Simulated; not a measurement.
**Geometry relaxation, with input and output: InAs (part 1 of 2)**

System: InAs (slab, 6 atoms in the cell).
Method: DFT PBEsol, scalar-relativistic, plane waves, PAW, no spin polarisation.

The structure derives from an entry of the Crystallography Open Database. The input holds or restrains some coordinates. It belongs to a series of runs on one base structure; here: clean slab, lower half held.

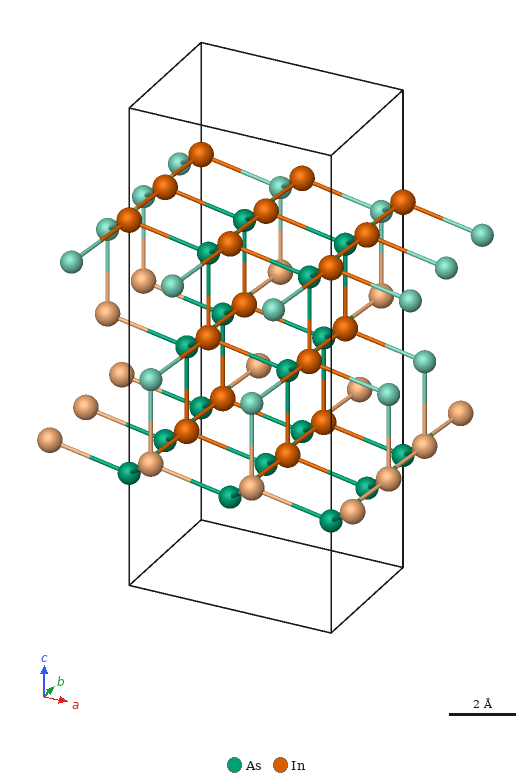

**Figure 1.** The input geometry (ball-and-stick view of the 2 × 2 repeat of the cell, with the vacuum cut short, seen slightly off an axis; neighbours outside the cell are drawn fainter). An atom can appear more than once, as a periodic image.

Summary

| quantity | value |
| --- | --- |
| outcome | converged under the restraints of the input |
| electrons treated | 84 |
| free energy | −31014.6114 eV |
| work function, top face | 3.30 eV |
| work function, bottom face | 5.62 eV |
| Fermi energy | 0.710 eV |
| gap on the k-point mesh | none (metallic) |
| final volume | 399.68 Å³ |
| work function (upper face) | 3.30 eV |
| largest force (length of the vector) at the end, held atoms and coordinates included | 0.551 eV/Å |
| hardware | 2 threads of Intel Xeon (Granite Rapids), 32 GiB of memory available, shared host |
| wall time | 23 s (CPU time 44 s) |
| peak memory | 0.69 GiB |

Input
```yaml
crystal:
  lattice:
    - [4.3044884345, 0.0, 0.0]
    - [-2.1522442173, 3.7277963346, 0.0]
    - [0.0, 0.0, 24.9078502013]
  atoms:
    - { symbol: As, position: [0.0, 0.0, 0.3412578738] }
    - { symbol: In, position: [0.3333333333, 0.6666666667, 0.3765339018] }
    - { symbol: As, position: [0.3333333333, 0.6666666667, 0.482361986] }
    - { symbol: In, position: [0.6666666667, 0.3333333333, 0.517638014] }
    - { symbol: As, position: [0.6666666667, 0.3333333333, 0.6234660982] }
    - { symbol: In, position: [0.0, 0.0, 0.6587421262] }
basis:
  ecutwfc: 420
kpoints:
  mp_grid: { grid: [9, 9, 1] }
hamiltonian:
  xc: pbesol
scf:
  occupations: { method: gaussian, width: 0.1 }
output:
  forces: true
  eigenvalues: true
  write_density: true
  write_potential: true
  elf: true
  volumetric_format: npy
relax:
  adjacent_minimum: "off"
  f_tol: 0.03
  max_steps: 70
  constraints: [{ sites: [0, 1, 2] }]
efield:
  axis: 3
  dipole_correction: true
  ramp_width: 0.04
```

Launch command:
```bash
dft run input.yaml --threads 2 --pin off --max-ram 5120MiB --backend cpu --events-out ev --progress --plain --runs-dir out
```

What the program printed
```
Engine: dft, x86_64-unknown-linux-gnu
Pseudopotentials: kind: paw
Pseudopotential: As, paw, valence charge 15, recommended cutoff 420 eV (normal), As.paw
Pseudopotential: In, paw, valence charge 13, recommended cutoff 420 eV (normal), In.paw
Functional definition: PBEsol
  exchange = pbesol_x
  correlation = pbesol_c
Crystal: 6 atoms, lattice volume = 399.678 Å³
Basis set: ecut = 420 eV, 7721 PW (Γ), exchange–correlation on 60×60×360 points (8 copies of the dense FFT grid, shifted against one another)
Bands: 51, of which v1, the nominal top of the filled ones, is band 42 counted from 1 (41 counted from 0)
Symmetry: 6 space group operations
Space group: P3m1 (ITA 156), of the structure as read, at distance tolerance 7.4e-5 Å
k-points: 12 of 81 (time reversal used)
Non-local potential: As, projectors of the file, l = 0: 2, l = 1: 2, l = 2: 3, l = 3: 1
Non-local potential: In, projectors of the file, l = 0: 2, l = 1: 2, l = 2: 2, l = 3: 2
PAW form: soft (Blöchl's): semilocal exchange-correlation on the pseudo side does not see the compensation charge
PAW frozen core: As, regenerated for the run's functional, and the local potential with it (the file was generated under x = pbe(κ = 0.804, μ = 0.2195149727645171), c = pbe(β = 0.06672455060314922))
PAW frozen core: In, regenerated for the run's functional, and the local potential with it (the file was generated under x = pbe(κ = 0.804, μ = 0.2195149727645171), c = pbe(β = 0.06672455060314922))
PAW one-centre angular grid: As, 590 points (default); XC on 64 Gauss nodes
PAW one-centre angular grid: In, 590 points (default); XC on 64 Gauss nodes
Initial density: superposition of atomic densities (neutral atoms: chi_scale 0, normalization atom), corrected by the library's trained network
Initial wavefunctions: pseudopotential atomic-orbital guess
Functional: x = pbesol(κ = 0.804, μ = 0.12345679012345678), c = pbesol(β = 0.046)
SCF iter   1: F=—  HF=-31014.628902 eV  |F-HF|=—  |Δ(HF+E_count)|=         —  Δρ=4.04e-3  dr2=1.19e0  ethr=1.77e-3  p=0.176 e·Å  D=7.95e-2 V/Å  ΔV_dip=-1.98 eV  dr2_dipole=5.70e-1  V_vac-E_F(+/−)=3.45/5.43 eV  ⟨swp⟩=7.1  Hψ=2564  notcnv=0  defer=1
efield: sawtooth ramp at fractional position 0.9800 (placed from the atoms, in the widest stretch of the axis that holds none; the zero of the levels goes with the place), width 0.0400; the density the first Hamiltonian is built on has a dipole p = 0.176 e·Å; the dipole correction subtracts the counter field D = 7.95e-2 V/Å, which shifts the + side's vacuum level by -1.98 eV against the − side's; the planar-averaged density in the ramp window peaks in size at 2.4e-6 e/Å³
preconditioner: auto → LDOS  [insulator: Δε(μ)=0.168 eV  Ē_g=13.334 eV  σ=0.100 eV  W_gap=0.67  n_scr=70 (ndim 8)  ℏωp=13.6 eV  f_vac=0.551  D(μ)=1.41/eV (n_scr^D=6)  ε∞_Penn≈2.0  β→1.0]
SCF iter   2: F=—  HF=-31014.713723 eV  |F-HF|=—  |Δ(HF+E_count)|=   8.48e-2  Δρ=9.33e-3  dr2=9.52e0  ethr=1.42e-3  p=0.235 e·Å  D=1.06e-1 V/Å  ΔV_dip=-2.65 eV  dr2_dipole=5.63e0  V_vac-E_F(+/−)=3.24/5.89 eV  ⟨swp⟩=2.9  Hψ=821  notcnv=1  defer=32  recentre
SCF iter   3: F=—  HF=-31014.584708 eV  |F-HF|=—  |Δ(HF+E_count)|=   1.29e-1  Δρ=2.05e-3  dr2=3.69e-1  ethr=1.42e-3  p=0.184 e·Å  D=8.35e-2 V/Å  ΔV_dip=-2.08 eV  dr2_dipole=1.84e-1  V_vac-E_F(+/−)=3.43/5.51 eV  ⟨swp⟩=2.6  Hψ=695  notcnv=0  defer=32
SCF iter   4: F=—  HF=-31014.573078 eV  |F-HF|=—  |Δ(HF+E_count)|=   1.16e-2  Δρ=6.95e-4  dr2=4.70e-3  ethr=4.40e-4  p=0.194 e·Å  D=8.77e-2 V/Å  ΔV_dip=-2.18 eV  dr2_dipole=4.04e-4  V_vac-E_F(+/−)=3.41/5.59 eV  ⟨swp⟩=1.1  Hψ=709  notcnv=0  defer=32
SCF iter   5: F=—  HF=-31014.572001 eV  |F-HF|=—  |Δ(HF+E_count)|=   1.08e-3  Δρ=2.88e-4  dr2=5.25e-3  ethr=5.59e-6  p=0.194 e·Å  D=8.77e-2 V/Å  ΔV_dip=-2.18 eV  dr2_dipole=3.28e-3  V_vac-E_F(+/−)=3.42/5.60 eV  ⟨swp⟩=2.0  Hψ=842  notcnv=0  defer=32
SCF iter   6: F=—  HF=-31014.571917 eV  |F-HF|=—  |Δ(HF+E_count)|=   8.42e-5  Δρ=1.93e-4  dr2=1.25e-3  ethr=5.59e-6  p=0.193 e·Å  D=8.73e-2 V/Å  ΔV_dip=-2.17 eV  dr2_dipole=8.14e-4  V_vac-E_F(+/−)=3.44/5.61 eV  ⟨swp⟩=1.0  Hψ=580  notcnv=0  defer=32
SCF iter   7: F=—  HF=-31014.571886 eV  |F-HF|=—  |Δ(HF+E_count)|=   3.03e-5  Δρ=9.90e-5  dr2=5.31e-4  ethr=1.49e-6  p=0.192 e·Å  D=8.69e-2 V/Å  ΔV_dip=-2.17 eV  dr2_dipole=3.47e-4  V_vac-E_F(+/−)=3.44/5.60 eV  ⟨swp⟩=1.0  Hψ=582  notcnv=0  defer=32
SCF iter   8: F=-31014.571865 eV  HF=-31014.571874 eV  |F-HF|=9.23e-6  |Δ(HF+E_count)|=   1.25e-5  Δρ=3.01e-5  dr2=1.16e-5  ethr=2.68e-8  p=0.191 e·Å  D=8.64e-2 V/Å  ΔV_dip=-2.15 eV  dr2_dipole=3.22e-8  V_vac-E_F(+/−)=3.45/5.60 eV  ⟨swp⟩=19.9  Hψ=5916  notcnv=0
SCF 1 converged in 8 iterations: F = -31014.571865 eV  dr2 = 1.16e-5
  greatest PAW one-centre occupation: 0.999 electrons in one spin orbital (limit 2), on the As atom at site 0 (counted from 0), in its partial waves of l = 2
relax step   1: F+E_penalty+E_count = -31014.57186462 eV  Δ(F+E_penalty+E_count) = +0.000e0 eV  max|allowed force component| = 6.335e-1 eV/Å  Δτ_max = 0.0000 Å  (8 SCF iters, dr2 threshold 2.25e-5 eV, accepted)
Initial density: handed on by an earlier stage of this run
Initial wavefunctions: those handed on with the density
iter 1 solved again at ethr=9.25e-4 eV; its pass at ethr=3.10e-3 eV (dr2=7.77e-1 eV) is discarded
SCF iter   1: F=—  HF=-31014.635203 eV  |F-HF|=—  |Δ(HF+E_count)|=         —  Δρ=3.03e-3  dr2=7.65e-1  ethr=9.25e-4  p=0.191 e·Å  D=8.64e-2 V/Å  ΔV_dip=-2.15 eV  dr2_dipole=4.27e-1  V_vac-E_F(+/−)=3.33/5.48 eV  ⟨swp⟩=1.0  Hψ=2118  notcnv=0  defer=31
efield: sawtooth ramp at fractional position 0.9800 (handed on by an earlier solve), width 0.0400; the density the first Hamiltonian is built on has a dipole p = 0.191 e·Å; the dipole correction subtracts the counter field D = 8.64e-2 V/Å, which shifts the + side's vacuum level by -2.15 eV against the − side's; the planar-averaged density in the ramp window peaks in size at 3.2e-7 e/Å³
preconditioner: auto → LDOS  [insulator: Δε(μ)=0.126 eV  Ē_g=13.394 eV  σ=0.100 eV  W_gap=0.63  n_scr=70 (ndim 8)  ℏωp=13.6 eV  f_vac=0.553  D(μ)=1.37/eV (n_scr^D=6)  ε∞_Penn≈2.0  β→1.0]
SCF iter   2: F=—  HF=-31014.689025 eV  |F-HF|=—  |Δ(HF+E_count)|=   5.38e-2  Δρ=6.80e-3  dr2=4.74e0  ethr=9.11e-4  p=0.250 e·Å  D=1.13e-1 V/Å  ΔV_dip=-2.82 eV  dr2_dipole=2.83e0  V_vac-E_F(+/−)=3.13/5.95 eV  ⟨swp⟩=2.5  Hψ=685  notcnv=0  defer=31  recentre
SCF iter   3: F=—  HF=-31014.617710 eV  |F-HF|=—  |Δ(HF+E_count)|=   7.13e-2  Δρ=1.70e-3  dr2=2.53e-1  ethr=9.11e-4  p=0.199 e·Å  D=9.01e-2 V/Å  ΔV_dip=-2.25 eV  dr2_dipole=1.42e-1  V_vac-E_F(+/−)=3.30/5.55 eV  ⟨swp⟩=2.2  Hψ=760  notcnv=0  defer=31
SCF iter   4: F=—  HF=-31014.611056 eV  |F-HF|=—  |Δ(HF+E_count)|=   6.65e-3  Δρ=2.55e-4  dr2=5.16e-4  ethr=3.01e-4  p=0.208 e·Å  D=9.41e-2 V/Å  ΔV_dip=-2.34 eV  dr2_dipole=9.73e-5  V_vac-E_F(+/−)=3.27/5.62 eV  ⟨swp⟩=1.0  Hψ=581  notcnv=0  defer=31
SCF iter   5: F=—  HF=-31014.610835 eV  |F-HF|=—  |Δ(HF+E_count)|=   2.21e-4  Δρ=1.07e-4  dr2=5.19e-4  ethr=6.15e-7  p=0.207 e·Å  D=9.39e-2 V/Å  ΔV_dip=-2.34 eV  dr2_dipole=2.63e-4  V_vac-E_F(+/−)=3.28/5.62 eV  ⟨swp⟩=2.0  Hψ=867  notcnv=0  defer=31
SCF iter   6: F=—  HF=-31014.610829 eV  |F-HF|=—  |Δ(HF+E_count)|=   5.91e-6  Δρ=5.15e-5  dr2=1.98e-4  ethr=6.15e-7  p=0.207 e·Å  D=9.39e-2 V/Å  ΔV_dip=-2.34 eV  dr2_dipole=9.97e-5  V_vac-E_F(+/−)=3.29/5.63 eV  ⟨swp⟩=1.0  Hψ=585  notcnv=0  defer=31
SCF iter   7: F=-31014.610824 eV  HF=-31014.610826 eV  |F-HF|=1.75e-6  |Δ(HF+E_count)|=   3.09e-6  Δρ=1.51e-5  dr2=2.91e-6  ethr=2.99e-8  p=0.207 e·Å  D=9.39e-2 V/Å  ΔV_dip=-2.34 eV  dr2_dipole=7.26e-7  V_vac-E_F(+/−)=3.29/5.63 eV  ⟨swp⟩=18.6  Hψ=5807  notcnv=0
SCF 2 converged in 7 iterations: F = -31014.610824 eV  dr2 = 2.91e-6
relax step   2: F+E_penalty+E_count = -31014.61082402 eV  Δ(F+E_penalty+E_count) = -3.896e-2 eV  max|allowed force component| = 7.186e-2 eV/Å  Δτ_max = 0.0840 Å  (7 SCF iters, dr2 threshold 2.51e-5 eV, accepted)
SCF iter   1: F=—  HF=-31014.611867 eV  |F-HF|=—  |Δ(HF+E_count)|=         —  Δρ=5.42e-4  dr2=6.82e-3  ethr=7.75e-4  p=0.207 e·Å  D=9.39e-2 V/Å  ΔV_dip=-2.34 eV  dr2_dipole=3.66e-3  V_vac-E_F(+/−)=3.30/5.64 eV  ⟨swp⟩=3.0  Hψ=994  notcnv=0  defer=33
efield: sawtooth ramp at fractional position 0.9800 (handed on by an earlier solve), width 0.0400; the density the first Hamiltonian is built on has a dipole p = 0.207 e·Å; the dipole correction subtracts the counter field D = 9.39e-2 V/Å, which shifts the + side's vacuum level by -2.34 eV against the − side's; the planar-averaged density in the ramp window peaks in size at 3.4e-7 e/Å³
preconditioner: auto → LDOS  [insulator: Δε(μ)=0.126 eV  Ē_g=13.370 eV  σ=0.100 eV  W_gap=0.56  n_scr=70 (ndim 8)  ℏωp=13.6 eV  f_vac=0.552  D(μ)=3.27/eV (n_scr^D=8)  ε∞_Penn≈2.0  β→1.0]
SCF iter   2: F=—  HF=-31014.611681 eV  |F-HF|=—  |Δ(HF+E_count)|=   1.86e-4  Δρ=2.26e-4  dr2=2.02e-3  ethr=8.12e-6  p=0.205 e·Å  D=9.29e-2 V/Å  ΔV_dip=-2.31 eV  dr2_dipole=1.11e-3  V_vac-E_F(+/−)=3.30/5.61 eV  ⟨swp⟩=2.0  Hψ=786  notcnv=0  defer=33
SCF iter   3: F=—  HF=-31014.611592 eV  |F-HF|=—  |Δ(HF+E_count)|=   8.85e-5  Δρ=6.83e-5  dr2=1.22e-4  ethr=2.40e-6  p=0.207 e·Å  D=9.35e-2 V/Å  ΔV_dip=-2.33 eV  dr2_dipole=6.08e-5  V_vac-E_F(+/−)=3.30/5.63 eV  ⟨swp⟩=1.8  Hψ=592  notcnv=0  defer=33
SCF iter   4: F=—  HF=-31014.611585 eV  |F-HF|=—  |Δ(HF+E_count)|=   7.19e-6  Δρ=1.86e-5  dr2=7.48e-6  ethr=1.46e-7  p=0.206 e·Å  D=9.35e-2 V/Å  ΔV_dip=-2.33 eV  dr2_dipole=2.67e-6  V_vac-E_F(+/−)=3.30/5.62 eV  ⟨swp⟩=2.5  Hψ=918  notcnv=0  defer=33
SCF iter   5: F=—  HF=-31014.611432 eV  |F-HF|=—  |Δ(HF+E_count)|=   1.53e-4  Δρ=8.91e-6  dr2=1.53e-6  ethr=8.90e-9  p=0.206 e·Å  D=9.34e-2 V/Å  ΔV_dip=-2.33 eV  dr2_dipole=3.00e-7  V_vac-E_F(+/−)=3.30/5.62 eV  ⟨swp⟩=2.0  Hψ=896  notcnv=0  defer=33
SCF iter   6: F=—  HF=-31014.611432 eV  |F-HF|=—  |Δ(HF+E_count)|=   4.34e-8  Δρ=4.42e-6  dr2=4.55e-7  ethr=1.82e-9  p=0.206 e·Å  D=9.35e-2 V/Å  ΔV_dip=-2.33 eV  dr2_dipole=2.10e-7  V_vac-E_F(+/−)=3.30/5.62 eV  ⟨swp⟩=2.2  Hψ=855  notcnv=0  defer=33
SCF iter   7: F=—  HF=-31014.611432 eV  |F-HF|=—  |Δ(HF+E_count)|=   1.16e-8  Δρ=2.04e-6  dr2=1.45e-7  ethr=5.42e-10  p=0.206 e·Å  D=9.34e-2 V/Å  ΔV_dip=-2.33 eV  dr2_dipole=7.00e-8  V_vac-E_F(+/−)=3.30/5.62 eV  ⟨swp⟩=2.0  Hψ=724  notcnv=0  defer=33
SCF iter   8: F=-31014.611432 eV  HF=-31014.611432 eV  |F-HF|=2.26e-9  |Δ(HF+E_count)|=   1.32e-8  Δρ=6.96e-7  dr2=4.54e-9  ethr=1.19e-10  p=0.206 e·Å  D=9.34e-2 V/Å  ΔV_dip=-2.33 eV  dr2_dipole=1.12e-9  V_vac-E_F(+/−)=3.30/5.62 eV  ⟨swp⟩=17.1  Hψ=4603  notcnv=0
SCF 3 converged in 8 iterations: F = -31014.611432 eV  dr2 = 4.54e-9
relax step   3: F+E_penalty+E_count = -31014.61143172 eV  Δ(F+E_penalty+E_count) = -6.077e-4 eV  max|allowed force component| = 1.300e-2 eV/Å  Δτ_max = 0.0234 Å  (8 SCF iters, accepted)
```

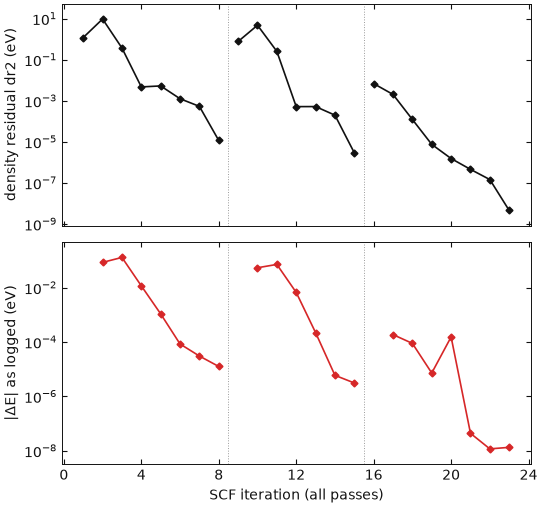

**Figure 2.** Convergence of the self-consistent field: density residual dr2 and size of the energy change against the SCF iteration. The dotted lines part the SCF passes of the relaxation: geometry steps, rejected trials and re-solves on a re-selected basis. The passes take 8, 7 and 8 iterations.

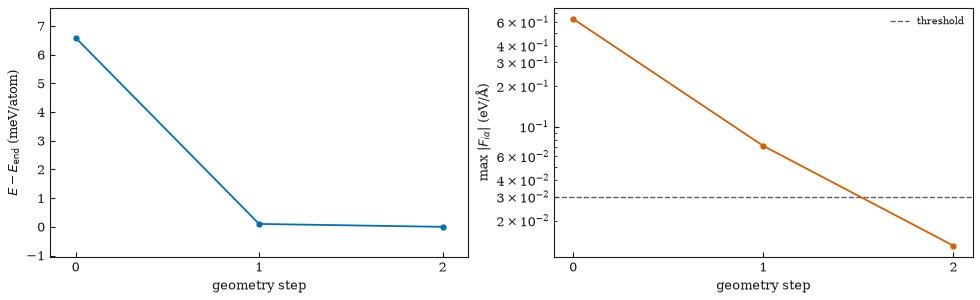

**Figure 3.** Progress of the restrained relaxation, step by step (the first geometry is step 0 here and step 1 in the log).
